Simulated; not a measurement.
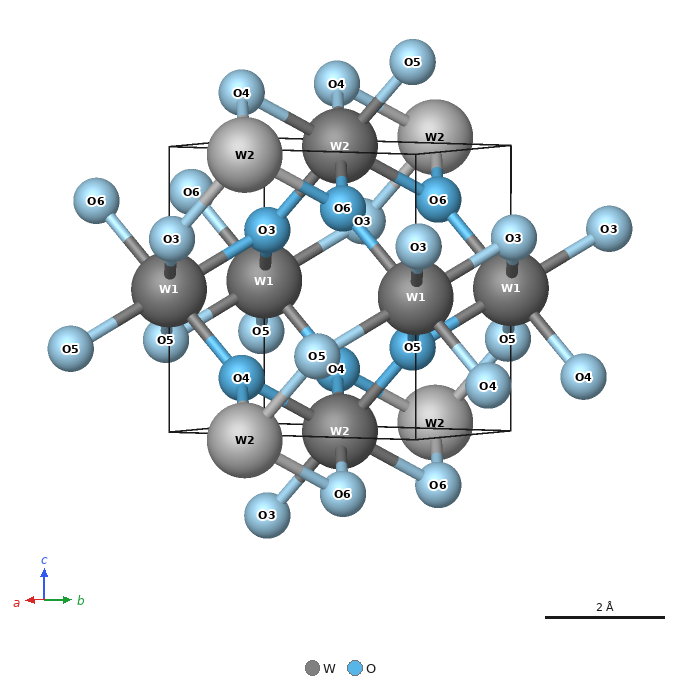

The structure as given in the input (ball-and-stick view of the reduced cell, seen at an oblique angle; neighbours outside the cell are drawn fainter; atoms are numbered from 1 in the order of the input).

# Two runs on WO₂

System: WO₂ (P2₁/c, 6 atoms in the cell).
Method of run 1: DFT PBEsol, scalar-relativistic, plane waves, PAW, no spin polarisation.

The structure derives from a Materials Project entry. Text and figures count atoms from 1; the logs count them from 0 in places.

### Input, run 1
```yaml
crystal:
  lattice:
    - [3.2125574343, 0.0, 0.0]
    - [0.0, 4.837014, 0.0]
    - [-3.1778773065, 0.0, 4.8044465663]
  atoms:
    - { symbol: W, position: [0.0, 0.5, 0.0] }
    - { symbol: W, position: [0.0, 0.0, 0.5] }
    - { symbol: O, position: [0.707661, 0.697736, 0.2040495] }
    - { symbol: O, position: [0.292339, 0.197736, 0.2959505] }
    - { symbol: O, position: [0.292339, 0.302264, 0.7959505] }
    - { symbol: O, position: [0.707661, 0.802264, 0.7040495] }
basis:
  ecutwfc: 420
kpoints:
  mp_grid: { grid: [1, 1, 1] }
hamiltonian:
  xc: pbesol
scf:
  occupations: { method: gaussian, width: 0.1 }
output:
  forces: true
  stress: true
  eigenvalues: true
```

Command:
```bash
dft run input.yaml --threads 1 --pin off --max-ram 2560MiB --backend cpu --events-out ev --progress --plain --runs-dir out
```

Hardware: 1 thread of Intel Xeon @ 2.70GHz, 189 GiB of memory available, shared host.

### Output, shortened to warnings, some set-up lines, iterations and results (run 1)
```
Basis set: ecut = 420 eV, 1459 PW (Γ), exchange–correlation on 48×72×80 points (8 copies of the dense FFT grid, shifted against one another)
Symmetry: 4 space group operations
k-points: 1
Initial density: superposition of atomic densities (neutral atoms: chi_scale 0, normalization atom), corrected by the library's trained network
[...]
SCF iter   1: F=—  HF=-22753.267427 eV  |F-HF|=—  |Δ(HF+E_count)|=         —  Δρ=7.08e-2  dr2=2.43e0  ethr=1.77e-3  ⟨swp⟩=5.0  Hψ=130  notcnv=0
SCF iter   2: F=—  HF=-22752.592820 eV  |F-HF|=—  |Δ(HF+E_count)|=   6.75e-1  Δρ=3.61e-2  dr2=4.88e-1  ethr=1.77e-3  ⟨swp⟩=2.0  Hψ=55  notcnv=0
SCF iter   3: F=—  HF=-22752.603622 eV  |F-HF|=—  |Δ(HF+E_count)|=   1.08e-2  Δρ=3.46e-2  dr2=5.88e-1  ethr=9.39e-4  ⟨swp⟩=3.0  Hψ=65  notcnv=0
SCF iter   4: F=—  HF=-22752.447545 eV  |F-HF|=—  |Δ(HF+E_count)|=   1.56e-1  Δρ=2.91e-3  dr2=3.04e-3  ethr=9.39e-4  ⟨swp⟩=2.0  Hψ=55  notcnv=0
SCF iter   5: F=—  HF=-22752.448075 eV  |F-HF|=—  |Δ(HF+E_count)|=   5.30e-4  Δρ=1.23e-3  dr2=5.75e-4  ethr=5.84e-6  ⟨swp⟩=2.0  Hψ=49  notcnv=0
SCF iter   6: F=—  HF=-22752.448049 eV  |F-HF|=—  |Δ(HF+E_count)|=   2.55e-5  Δρ=6.39e-4  dr2=1.32e-4  ethr=1.11e-6  ⟨swp⟩=2.0  Hψ=33  notcnv=0
SCF iter   7: F=—  HF=-22752.448055 eV  |F-HF|=—  |Δ(HF+E_count)|=   5.63e-6  Δρ=1.72e-4  dr2=9.69e-6  ethr=2.53e-7  ⟨swp⟩=1.0  Hψ=32  notcnv=0
SCF iter   8: F=—  HF=-22752.448077 eV  |F-HF|=—  |Δ(HF+E_count)|=   2.23e-5  Δρ=5.30e-5  dr2=8.65e-7  ethr=1.86e-8  ⟨swp⟩=2.0  Hψ=46  notcnv=0
SCF iter   9: F=—  HF=-22752.448077 eV  |F-HF|=—  |Δ(HF+E_count)|=   1.26e-7  Δρ=2.08e-5  dr2=1.61e-7  ethr=1.66e-9  ⟨swp⟩=1.0  Hψ=32  notcnv=0
SCF iter  10: F=-22752.448077 eV  HF=-22752.448077 eV  |F-HF|=1.97e-8  |Δ(HF+E_count)|=   6.05e-9  Δρ=9.27e-6  dr2=4.38e-8  ethr=1.92e-10  ⟨swp⟩=4.0  Hψ=104  notcnv=0
SCF 1 converged in 10 iterations: F = -22752.448077 eV  dr2 = 4.38e-8
SCF converged after 10 iterations
Free energy (F): -22752.448077 eV
Harris-Foulkes:  -22752.448077 eV  (|F-HF|=1.97e-8)
Internal energy: -22752.390188 eV  (E = F + TS)
E sigma→0 (E₀):  -22752.419132 eV
Entropy (-TS):   -0.057889 eV (-9.648 meV/atom)
Fermi energy:    11.604195 eV
--- Per-component energies (eV) ---
  E_band       = -423.792929
  E_kinetic    = 1584.661461
  E_local      = -3253.409116  (includes V_loc(G=0)·N_el)
  E_nonlocal   = 197.810906
  E_hartree    = 1140.586533
  E_xc         = -811.704220
  E_vxc        = -838.015775  (∫ρ·V_xc dr)
  E_paw        = -17480.900780  (= ΣΔE_a)
  E_vpaw       = -396.028385  (= ΣTr[D̂ρ^β])
  E_aug_tail   = 0.010133  (compensation charges beyond the density's cutoff)
  E_ewald      = -4130.029840
  E_core_change = 0.584736  (= ΣΔE_core)
  E_smearing   = -0.057889  (= −TS)
  E_closure    = 0.000000  (closes the sum)
  Σ components = -22752.448077   (vs F -22752.448077, Δ=0.00e0)
--- Forces (eV/Å), atoms counted from 1 ---
  atom   1  W      0.00000000     0.00000000     0.00000000
  atom   2  W     -0.00000000     0.00000000    -0.00000000
  atom   3  O      0.02109811    -0.45725731    -0.44144593
  atom   4  O     -0.02109811    -0.45725731     0.44144593
  atom   5  O     -0.02109811     0.45725731     0.44144593
  atom   6  O      0.02109811     0.45725731    -0.44144593
  max |Σ_I F_I| component: 1.11e-16 eV/Å
--- Stress (GPa, compression-positive) ---
      -35.882076       0.000000      -1.812133
        0.000000     -18.927572       0.000000
       -1.812142       0.000000     -20.278323
  P = ⅓ Tr σ = -25.0293 GPa (-250.293 kbar)
```

The input of run 2 differs as follows (lines with − go, lines with + come):
```diff
-  mp_grid: { grid: [1, 1, 1] }
+  mp_grid: { grid: [12, 8, 8] }
```

Predict how the results change.

The free energy of run 2 is 581.2 meV per atom lower, which measures how much it depends on this numerical setting. The gap of 0.16 eV on the mesh closes. Between meshes this is a matter of sampling: the true gap is no larger than the smaller value. The pressure goes from −25.03 to −25.83 GPa. The largest force goes from 0.636 to 0.256 eV/Å. The SCF takes 7 iterations against 10. The irreducible k-points go from 1 to 250.

### Output, shortened to warnings, some set-up lines, iterations and results (run 2)
```
Basis set: ecut = 420 eV, 1459 PW (Γ), exchange–correlation on 48×72×80 points (8 copies of the dense FFT grid, shifted against one another)
Symmetry: 4 space group operations
k-points: 250 of 768
Initial density: superposition of atomic densities (neutral atoms: chi_scale 0, normalization atom), corrected by the library's trained network
[...]
SCF iter   1: F=—  HF=-22756.008536 eV  |F-HF|=—  |Δ(HF+E_count)|=         —  Δρ=2.31e-2  dr2=3.41e-1  ethr=1.77e-3  ⟨swp⟩=5.4  Hψ=33504  notcnv=0
SCF iter   2: F=—  HF=-22755.965655 eV  |F-HF|=—  |Δ(HF+E_count)|=   4.29e-2  Δρ=1.54e-2  dr2=1.10e-1  ethr=6.55e-4  ⟨swp⟩=2.0  Hψ=15390  notcnv=0  defer=203
SCF iter   3: F=—  HF=-22755.935317 eV  |F-HF|=—  |Δ(HF+E_count)|=   3.03e-2  Δρ=1.60e-3  dr2=1.99e-3  ethr=2.12e-4  ⟨swp⟩=2.0  Hψ=13296  notcnv=0  defer=203
SCF iter   4: F=—  HF=-22755.935031 eV  |F-HF|=—  |Δ(HF+E_count)|=   2.86e-4  Δρ=4.29e-4  dr2=1.07e-4  ethr=3.83e-6  ⟨swp⟩=2.0  Hψ=11071  notcnv=0  defer=203
SCF iter   5: F=—  HF=-22755.935013 eV  |F-HF|=—  |Δ(HF+E_count)|=   1.85e-5  Δρ=9.69e-5  dr2=6.33e-6  ethr=2.06e-7  ⟨swp⟩=2.2  Hψ=11407  notcnv=0  defer=203
SCF iter   6: F=—  HF=-22755.935014 eV  |F-HF|=—  |Δ(HF+E_count)|=   1.43e-6  Δρ=1.89e-5  dr2=1.30e-7  ethr=1.22e-8  ⟨swp⟩=2.1  Hψ=11899  notcnv=0  defer=203
SCF iter   7: F=-22755.935014 eV  HF=-22755.935014 eV  |F-HF|=1.57e-9  |Δ(HF+E_count)|=   4.56e-8  Δρ=3.90e-6  dr2=6.69e-9  ethr=1.92e-10  ⟨swp⟩=7.5  Hψ=32189  notcnv=0
SCF 1 converged in 7 iterations: F = -22755.935014 eV  dr2 = 6.69e-9
SCF converged after 7 iterations
Free energy (F): -22755.935014 eV
Harris-Foulkes:  -22755.935014 eV  (|F-HF|=1.57e-9)
Internal energy: -22755.911024 eV  (E = F + TS)
E sigma→0 (E₀):  -22755.923019 eV
Entropy (-TS):   -0.023990 eV (-3.998 meV/atom)
Fermi energy:    12.551591 eV
--- Per-component energies (eV) ---
  E_band       = -433.221614
  E_kinetic    = 1580.431251
  E_local      = -3248.523501  (includes V_loc(G=0)·N_el)
  E_nonlocal   = 198.439028
  E_hartree    = 1134.891718
  E_xc         = -812.099132
  E_vxc        = -838.502916  (∫ρ·V_xc dr)
  E_paw        = -17479.615015  (= ΣΔE_a)
  E_vpaw       = -394.857096  (= ΣTr[D̂ρ^β])
  E_aug_tail   = 0.009730  (compensation charges beyond the density's cutoff)
  E_ewald      = -4130.029840
  E_core_change = 0.584736  (= ΣΔE_core)
  E_smearing   = -0.023990  (= −TS)
  E_closure    = 0.000000  (closes the sum)
  Σ components = -22755.935014   (vs F -22755.935014, Δ=0.00e0)
--- Forces (eV/Å), atoms counted from 1 ---
  atom   1  W     -0.00000000     0.00000000     0.00000000
  atom   2  W      0.00000000    -0.00000000     0.00000000
  atom   3  O     -0.09238700     0.20051040     0.12992764
  atom   4  O      0.09238700     0.20051040    -0.12992764
  atom   5  O      0.09238700    -0.20051040    -0.12992764
  atom   6  O     -0.09238700    -0.20051040     0.12992764
  max |Σ_I F_I| component: 2.78e-17 eV/Å
--- Stress (GPa, compression-positive) ---
      -41.605187       0.000000      -1.036636
        0.000000     -18.048830       0.000000
       -1.036635       0.000000     -17.821904
  P = ⅓ Tr σ = -25.8253 GPa (-258.253 kbar)
```

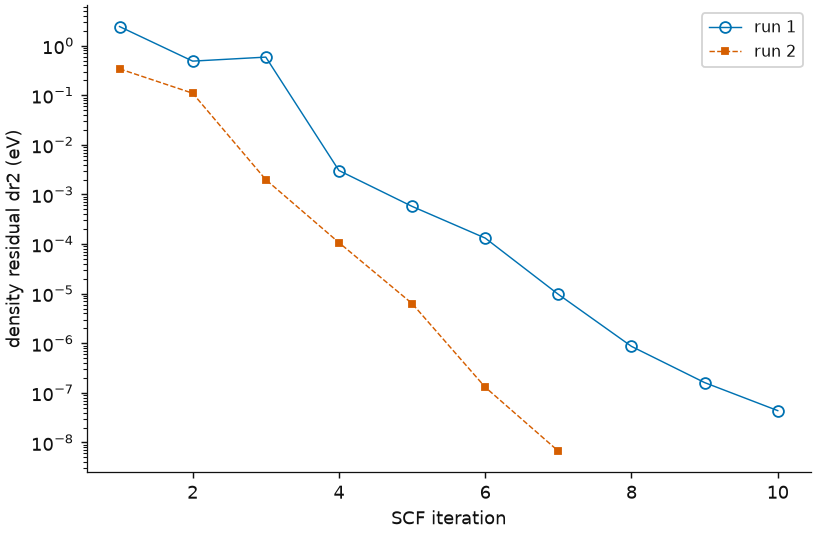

Convergence of the two runs: density residual dr2 against the SCF iteration. Run 1 takes 10 iterations in all, and run 2 takes 7.

### The two runs side by side

| quantity | run 1 | run 2 |
| --- | --- | --- |
| outcome | converged | converged |
| free energy per atom (eV) | −3792.0747 | −3792.6558 |
| energy per atom, smearing taken to zero (eV) | −3792.0699 | −3792.6538 |
| gap on the mesh (eV) | 0.16 | 0.00 |
| pressure (GPa) | −25.03 | −25.83 |
| largest force (eV/Å) | 0.636 | 0.256 |
| SCF iterations | 10 | 7 |
| irreducible k-points | 1 | 250 |
| plane waves at Γ | 1459 | 1459 |
| wall time (shared host) | 1.8 s | 35 s |

For both runs: Spin–orbit coupling is left out, which matters for W. For run 1: The k-point mesh may be coarse for a cell of this size, so the results may not be converged.
